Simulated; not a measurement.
## Run report: EuGe3Rh, geometry relaxation (part 2 of 2)

EuGe3Rh (5 atoms in the cell); DFT PBE+U, scalar-relativistic, plane waves, PAW, Ueff = 6 eV on Eu f, spin-polarised; cutoff 420 eV, 8×8×8 k-mesh, Gaussian smearing of 0.05 eV, collinear spins. The structure derives from a Materials Project entry. It belongs to a series of runs on one base structure; here: volume × 1.070.

Geometry of the input (Å; fractional positions):
```
-2.2849  2.2849  5.2036
2.2849  -2.2849  5.2036
2.2849  2.2849  -5.2036
Eu -0.0000  -0.0000  0.0000
Ge 0.2460  0.7460  0.5000
Ge 0.7460  0.2460  0.5000
Ge 0.5855  0.5855  0.0000
Rh 0.3482  0.3482  0.0000
```

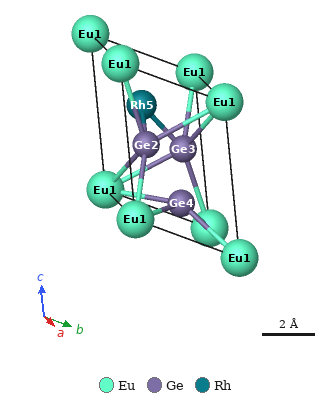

The geometry at step 2 of the log (ball-and-stick view of the reduced cell, seen slightly off an axis; atoms are numbered from 1 in the order of the input).

Output, continued:
```
SCF iter   1: F=—  HF=-28057.022306 eV  |F-HF|=—  |Δ(HF+E_count)|=         —  Δρ=2.29e-6 (↑2.29e-6 ↓2.25e-6)  dr2=5.53e-9  dr2_m=2.26e-9  M=6.991 μB ∫|m|=7.180 μB  β_m=0.30  ethr=1.32e-7  ⟨swp⟩=3.6  Hψ=41369  notcnv=0
eigensolver tolerance schedule: the retry pair's looser diagonalisation over-reported the residual by 18087.68 of it (diagonalisation noise at 3.32 of the residual, at the tolerance the schedule requests for it); recorded, not acted on — ethr = c·dr2/N_el stays at c = 1.0e-1
preconditioner: auto → Kerker (q_TF=auto, 2.570 Å⁻¹)  [metal: Δε(μ)=0.015 eV  Ē_g=19.039 eV  σ=0.050 eV  W_gap=0.17  n_scr=32 (ndim 8)  ℏωp=28.9 eV  f_vac=0.000  D(μ)=2.25/eV (n_scr^D=10)]
spin=Collinear: Kerker preconditioning applied to the charge; magnetization (m = ρ↑ − ρ↓) channel mixes plain (no charge-response kernel on spin).
SCF iter   2: F=—  HF=-28057.022306 eV  |F-HF|=—  |Δ(HF+E_count)|=   7.96e-8  Δρ=1.56e-6 (↑1.38e-6 ↓1.56e-6)  dr2=2.82e-9  dr2_m=1.03e-9  M=6.991 μB ∫|m|=7.180 μB  β_m=0.46  ethr=7.28e-12  ⟨swp⟩=3.9  Hψ=15370  notcnv=0
SCF iter   3: F=—  HF=-28057.022306 eV  |F-HF|=—  |Δ(HF+E_count)|=   2.14e-9  Δρ=6.24e-7 (↑5.25e-7 ↓6.24e-7)  dr2=1.24e-9  dr2_m=1.41e-10  M=6.991 μB ∫|m|=7.180 μB  β_m=0.60  ethr=3.71e-12  ⟨swp⟩=2.3  Hψ=8380  notcnv=0
SCF iter   4: F=—  HF=-28057.022306 eV  |F-HF|=—  |Δ(HF+E_count)|=  3.67e-10  Δρ=2.96e-7 (↑2.96e-7 ↓2.78e-7)  dr2=6.28e-10  dr2_m=9.06e-12  M=6.991 μB ∫|m|=7.180 μB  β_m=0.55  ethr=1.64e-12  ⟨swp⟩=2.0  Hψ=7679  notcnv=0
SCF iter   5: F=—  HF=-28057.022306 eV  |F-HF|=—  |Δ(HF+E_count)|=  7.28e-11  Δρ=1.38e-7 (↑1.36e-7 ↓1.38e-7)  dr2=1.51e-10  dr2_m=3.07e-12  M=6.991 μB ∫|m|=7.180 μB  β_m=0.78  ethr=1.00e-12  ⟨swp⟩=1.7  Hψ=6868  notcnv=0
SCF iter   6: F=—  HF=-28057.022306 eV  |F-HF|=—  |Δ(HF+E_count)|=  1.46e-11  Δρ=5.94e-8 (↑5.89e-8 ↓5.94e-8)  dr2=1.39e-11  dr2_m=1.21e-12  M=6.991 μB ∫|m|=7.180 μB  β_m=0.77  ethr=1.00e-12  ⟨swp⟩=1.0  Hψ=6018  notcnv=0
SCF iter   7: F=—  HF=-28057.022306 eV  |F-HF|=—  |Δ(HF+E_count)|=  7.28e-12  Δρ=1.89e-8 (↑1.57e-8 ↓1.89e-8)  dr2=7.65e-13  dr2_m=6.11e-14  M=6.991 μB ∫|m|=7.180 μB  β_m=0.77  ethr=1.00e-12  ⟨swp⟩=3.6  Hψ=20390  notcnv=0
Mixer restart at iter 7: flushing history
SCF iter   8: F=—  HF=-28057.022306 eV  |F-HF|=—  |Δ(HF+E_count)|=         —  Δρ=1.75e-8 (↑1.64e-8 ↓1.75e-8)  dr2=8.09e-13  dr2_m=5.65e-14  M=6.991 μB ∫|m|=7.180 μB  β_m=0.77  ethr=1.00e-12  ⟨swp⟩=1.0  Hψ=6018  notcnv=0
SCF iter   9: F=-28057.022306 eV  HF=-28057.022306 eV  |F-HF|=1.02e-10  |Δ(HF+E_count)|=   1.91e-9  Δρ=1.09e-7 (↑1.09e-7 ↓1.65e-8)  dr2=1.60e-11  dr2_m=2.88e-12  M=6.991 μB ∫|m|=7.180 μB  ethr=1.00e-12  ⟨swp⟩=3.3  Hψ=12708  notcnv=0
SCF 4 converged in 9 iterations: F = -28057.022306 eV  dr2 = 1.60e-11
relax step   4: F+E_penalty+E_count = -28057.02230566 eV  Δ(F+E_penalty+E_count) = -1.610e-5 eV  max|allowed force component| = 6.419e-3 eV/Å  Δτ_max = 0.0000 Å  P = -4.731 GPa  Ω = 108.664 Å³  fix = [volume]  reactions: volume -4.731 GPa  stress off target by 1.24e-2 GPa on what of the cell is left free  SCF on the basis re-selected at this cell (its energy is not comparable with the rows above)  (9 SCF iters)
```

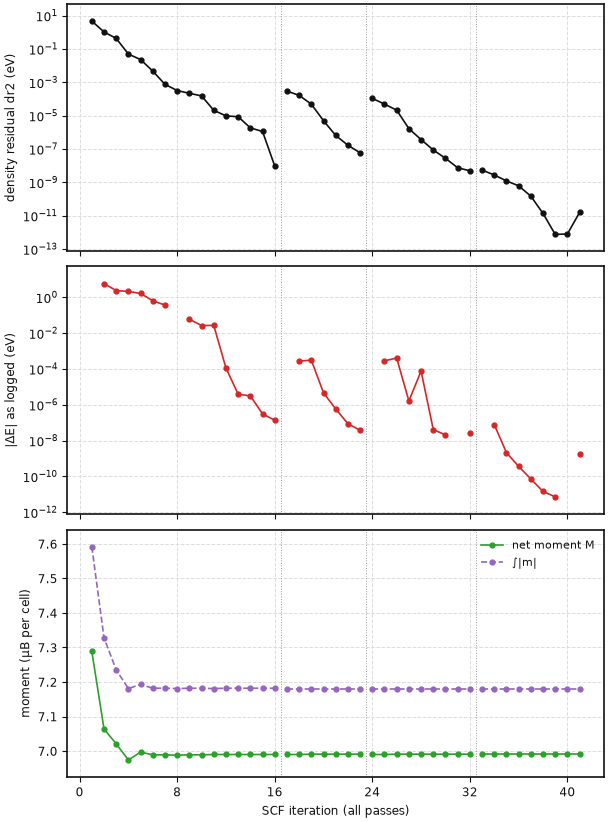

Convergence of the self-consistent field: density residual dr2, size of the energy change and magnetic moment against the SCF iteration. The dotted lines part the SCF passes of the relaxation: geometry steps, rejected trials and re-solves on a re-selected basis. The passes take 16, 7, 9 and 9 iterations. The net moment goes from 7.3 to 7.0 μB per cell.

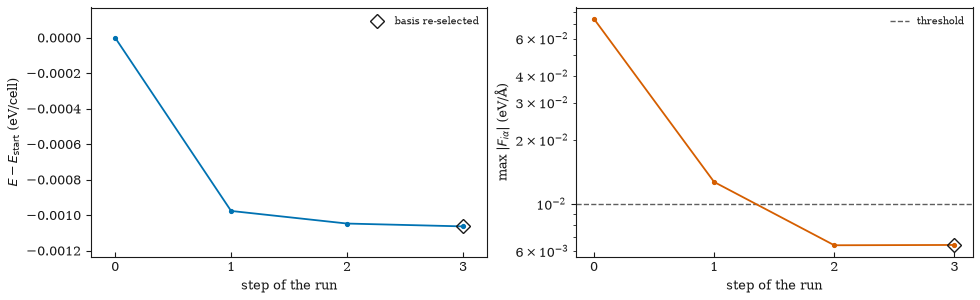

Progress of the relaxation, step by step (the first geometry is step 0 here and step 1 in the log). After 2 geometry steps the energy has fallen by 1.0 meV per cell of the calculation. Largest force component: 0.074 eV/Å at the start, 0.0064 eV/Å at the end. The pressure goes from −4.83 to −4.73 GPa. The atom that moves furthest relative to the cell is Ge4 (0.011 Å). Largest moves by element: Ge 0.011 Å, Rh 0.007 Å, Eu 0.005 Å. Among the contacts that change: Ge4–Rh5 2.469 → 2.460 Å, Ge2–Rh5 2.520 → 2.516 Å, Eu1–Ge2 3.494 → 3.489 Å. The space group stays I4mm (No. 107). A last SCF at the same geometry on a re-selected plane-wave basis shifts the energy by next to nothing (0.0 meV per cell of the calculation). (Atoms are counted from 1 in the order of the input.)

```
basis re-selected at this cell: Δ(F+E_penalty+E_count) = -1.610e-5 eV, ΔP = -0.001 GPa vs the last step (what re-selecting the basis moved, of the pressure what is left beyond the Pulay correction that the steps carried, after the strain that the cell walked since its last selection, with what the two solves' SCF thresholds leave and, on support functions, any second-order correction that the steps lacked; it is no measure of the basis error at this ecutwfc). This SCF's stress stands 1.24e-2 GPa from its target on what of the cell is left free (relax.cell.stress_tol is 1.00e-1 GPa) and its largest allowed force component is 6.42e-3 eV/Å (relax.f_tol is 1.00e-2 eV/Å): within both
SCF converged after 9 iterations
Magnetization: 6.9906 μB (41.4953 up, 34.5047 down)
Absolute magnetization: 7.1792 μB (∫|ρ↑−ρ↓|, with the PAW one-centre terms)
Spin contamination: 0.0436 ħ² per cell (⟨S²⟩ above its minimum at these occupations)
Per-site moments (μB) at R_I (Å): [(6.928775182606069, 1.3820995029342318), (-0.01068634087318844, 1.0377632273551374), (-0.01068634087318846, 1.0377632273551374), (-0.010227499021171755, 1.0148635772582002), (-0.036261325514217006, 1.0148635772582002)]
Free energy (F): -28057.022306 eV
Harris-Foulkes:  -28057.022306 eV  (|F-HF|=1.02e-10)
Internal energy: -28057.019494 eV  (E = F + TS)
E sigma→0 (E₀):  -28057.020900 eV
Entropy (-TS):   -0.002812 eV (-0.562 meV/atom)
Fermi energy:    11.644757 eV
--- Per-component energies (eV) ---
  E_band       = -565.019472
  E_kinetic    = 1254.515311
  E_local      = -10896.142982  (includes V_loc(G=0)·N_el)
  E_nonlocal   = 2085.918274
  E_hartree    = 4557.284951
  E_xc         = -624.330721
  E_vxc        = -673.208001  (∫ρ·V_xc dr)
  E_hubbard    = 0.146797  (on-site DFT+U / exact-exchange correction)
  E_vhub       = -20.622106  (the Hubbard potential's part of the band-sum identity)
  E_paw        = -16034.418546  (= ΣΔE_a)
  E_vpaw       = -1430.051837  (= ΣTr[D̂ρ^β])
  E_aug_tail   = 0.001900  (compensation charges beyond the density's cutoff)
  E_ewald      = -8399.994477
  E_smearing   = -0.002812  (= −TS)
  E_closure    = -0.000000  (closes the sum)
  Σ components = -28057.022306   (vs F -28057.022306, Δ=0.00e0)
--- Specified on-site occupations, and those of the state reported ---
  electrons in the specified blocks: 6.9688 specified, 6.9719 found
  site 0 (l=f) ↑: largest change of an orbital's occupation 0.0008; electrons 6.9575 specified, 6.9613 found; spectral distance 0.0015
  site 0 (l=f) ↓: largest change of an orbital's occupation 0.0002; electrons 0.0113 specified, 0.0105 found; spectral distance 0.0003
--- Forces (eV/Å), atoms counted from 1 ---
  atom   1  Eu     0.00000000    -0.00000000    -0.00190035
  atom   2  Ge    -0.00000000    -0.00000000    -0.00033327
  atom   3  Ge     0.00000000    -0.00000000    -0.00033327
  atom   4  Ge     0.00000000     0.00000000    -0.00385179
  atom   5  Rh    -0.00000000    -0.00000000     0.00641859
  max |Σ_I F_I| component: 8.43e-8 eV/Å
--- Stress (GPa, compression-positive) ---
       -4.724864      -0.000000      -0.000000
       -0.000000      -4.724864      -0.000000
       -0.000000       0.000000      -4.743539
  P = ⅓ Tr σ = -4.7311 GPa (-47.311 kbar)
--- Band table (eV; the first three rows and the last of 118) ---
  k-point 0 ↑: bands = ["-66.4758", "-34.4017", "-34.4017", "-34.3959", "-28.6553", "-12.7616", "-12.7469", "-12.7357", "-12.7357", "-12.7333", "-12.6774", "-12.6690", "-12.6665", "-12.6537", "-12.6365", "-12.6365", "-12.6143", "-12.6092", "-12.6078", "-12.6078", "-7.5569", "-7.4930", "-7.4930", "0.5923", "4.8276", "4.8937", "7.7634", "7.7634", "8.5661", "9.3651", "9.4789", "9.4995", "9.7121", "9.7121", "9.7608", "9.7608", "9.8935", "9.8945", "10.0289", "10.7059", "10.7059", "12.4430", "12.4430", "12.9891", "13.0141", "15.2682", "15.9069", "15.9069", "16.1181", "16.2261", "17.0228"]
  k-point 1 ↑: bands = ["-66.4758", "-34.4018", "-34.4018", "-34.3959", "-28.6549", "-12.7605", "-12.7416", "-12.7373", "-12.7351", "-12.7333", "-12.6746", "-12.6729", "-12.6690", "-12.6519", "-12.6368", "-12.6364", "-12.6154", "-12.6123", "-12.6086", "-12.6069", "-7.5548", "-7.5031", "-7.5009", "0.8069", "4.5639", "4.8073", "7.5366", "7.8853", "8.7940", "9.3135", "9.4690", "9.5503", "9.7332", "9.7391", "9.7527", "9.7589", "9.8062", "9.9757", "10.0295", "10.9250", "10.9580", "11.3133", "11.6676", "13.5332", "14.0501", "14.5349", "15.6276", "15.8799", "16.4041", "17.0416", "17.0452"]
  k-point 2 ↑: bands = ["-66.4757", "-34.4022", "-34.4021", "-34.3957", "-28.6540", "-12.7580", "-12.7430", "-12.7375", "-12.7290", "-12.7276", "-12.6882", "-12.6751", "-12.6620", "-12.6474", "-12.6373", "-12.6359", "-12.6186", "-12.6176", "-12.6110", "-12.6066", "-7.5502", "-7.5249", "-7.5200", "1.4112", "3.9761", "4.6261", "7.3378", "8.1315", "8.6856", "8.9754", "9.4160", "9.6675", "9.7252", "9.7439", "9.7717", "9.7777", "9.8220", "9.9414", "10.2224", "10.3603", "10.4499", "10.9859", "12.5717", "13.3739", "14.3809", "15.3486", "15.8170", "15.9148", "16.4089", "16.8010", "17.4204"]
  k-point 58 ↓: bands = ["-66.5035", "-34.4304", "-34.4304", "-34.4257", "-25.5202", "-12.7651", "-12.7491", "-12.7394", "-12.7394", "-12.7358", "-12.6820", "-12.6713", "-12.6695", "-12.6530", "-12.6391", "-12.6391", "-12.6189", "-12.6118", "-12.6101", "-12.6101", "-5.2835", "-5.1584", "-5.1584", "1.1408", "3.8198", "4.7792", "8.1464", "8.1643", "8.1643", "9.5928", "9.7853", "9.7853", "10.0954", "11.5741", "13.7995", "13.7995", "13.9923", "14.1395", "14.8880", "14.9431", "15.0572", "15.0572", "15.9660", "16.9469", "16.9469", "17.3199", "19.0976", "19.8565", "20.5166", "20.5166", "20.5975"]
Occupation matrices written to [file]
--- Relaxed structure (3 steps of the walk, 3 accepted, 1 SCFs on fresh bases) ---
  F+E_penalty+E_count = -28057.02230566 eV   max|allowed force component| = 6.419e-3 eV/Å   (the final SCF, on the basis selected at the relaxed cell)
  cell:  # Å, volume = 108.6640 Å³
    - [-2.287483729428084, 2.287483729428084, 5.19170276814468]
    - [2.287483729428084, -2.287483729428084, 5.19170276814468]
    - [2.287483729428084, 2.287483729428084, -5.19170276814468]
  atoms:
    - { symbol: Eu, position: [0.00045628897657557025, 0.00045628897657557025, 2.8600232771049977e-34] }
    - { symbol: Ge, position: [0.2466738415433127, 0.7466738415433126, 0.5] }
    - { symbol: Ge, position: [0.7466738415433126, 0.2466738415433127, 0.5] }
    - { symbol: Ge, position: [0.5844695228603185, 0.5844695228603185, 4.520048028265272e-34] }
    - { symbol: Rh, position: [0.3475265150764803, 0.3475265150764803, -1.5087569810346743e-33] }
--- Löwdin populations: 5 sites ---
  site symbol       q [e]    m [muB]
     0     Eu     16.8783     7.0890
     1     Ge     14.0362    -0.0186
     2     Ge     14.0362    -0.0186
     3     Ge     14.0512    -0.0234
     4     Rh     16.8440    -0.0380
  spilling = 0.002026 (of n_electrons = 76.000000)
```

Trajectory as extended XYZ (Å, eV, eV/Å), 4 frames, from step=1 to step=4:
```
5
Lattice="-2.2849 2.2849 5.2036 2.2849 -2.2849 5.2036 2.2849 2.2849 -5.2036" Properties=species:S:1:pos:R:3:forces:R:3 step=1 energy=-28057.02124 pressure_GPa=-4.83
Eu    0.0000    0.0000   -0.0001    0.0000   0.0000   0.0026
Ge    2.2849    0.0000    2.5606    0.0000   0.0000   0.0535
Ge    0.0000    2.2849    2.5606    0.0000   0.0000   0.0535
Ge    0.0000    0.0000    6.0933    0.0000   0.0000  -0.0743
Rh    0.0000    0.0000    3.6242    0.0000   0.0000  -0.0353
5
Lattice="-2.2862 2.2862 5.1974 2.2862 -2.2862 5.1974 2.2862 2.2862 -5.1974" Properties=species:S:1:pos:R:3:forces:R:3 step=2 energy=-28057.02222 pressure_GPa=-4.74
Eu    0.0000    0.0000    0.0022    0.0000   0.0000   0.0106
Ge    2.2862    0.0000    2.5643    0.0000   0.0000  -0.0045
Ge    0.0000    2.2862    2.5643    0.0000   0.0000  -0.0045
Ge    0.0000    0.0000    6.0765    0.0000   0.0000  -0.0127
Rh    0.0000    0.0000    3.6136    0.0000   0.0000   0.0112
5
Lattice="-2.2875 2.2875 5.1917 2.2875 -2.2875 5.1917 2.2875 2.2875 -5.1917" Properties=species:S:1:pos:R:3:forces:R:3 step=3 energy=-28057.02229 pressure_GPa=-4.73
Eu    0.0000    0.0000    0.0047    0.0000   0.0000  -0.0018
Ge    2.2875    0.0000    2.5613    0.0000   0.0000  -0.0003
Ge    0.0000    2.2875    2.5613    0.0000   0.0000  -0.0003
Ge    0.0000    0.0000    6.0688    0.0000   0.0000  -0.0039
Rh    0.0000    0.0000    3.6085    0.0000   0.0000   0.0064
5
Lattice="-2.2875 2.2875 5.1917 2.2875 -2.2875 5.1917 2.2875 2.2875 -5.1917" Properties=species:S:1:pos:R:3:forces:R:3 step=4 energy=-28057.02231 pressure_GPa=-4.73
Eu    0.0000    0.0000    0.0047    0.0000   0.0000  -0.0019
Ge    2.2875    0.0000    2.5613    0.0000   0.0000  -0.0003
Ge    0.0000    2.2875    2.5613    0.0000   0.0000  -0.0003
Ge    0.0000    0.0000    6.0688    0.0000   0.0000  -0.0039
Rh    0.0000    0.0000    3.6085    0.0000   0.0000   0.0064
```

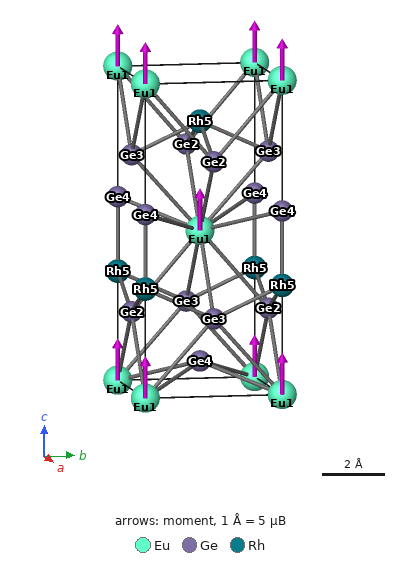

Magnetic moments of the sites as pink arrows (ball-and-stick view of the cell 2 times as large as that of the calculation, set on its symmetry axes, seen slightly off an axis; atoms are numbered from 1 in the order of the input); small moments hardly show. The run is collinear, so the axis drawn is arbitrary. Site moments: Eu1 (6.93 μB). They are counted near the atoms and needn't add up to the moment of the cell.

The PBE+U fixed-volume relaxation behind this (5 atoms in its input) took 1.7 min of wall time on 4 threads of Arm Neoverse V2, with a peak memory of 0.95 GiB. Launch command: `dft run input.yaml --threads 4 --pin off --max-ram 7168MiB --backend cpu --events-out ev --progress --plain --runs-dir out`. The host was shared, so the time is rough. The program was a development build.
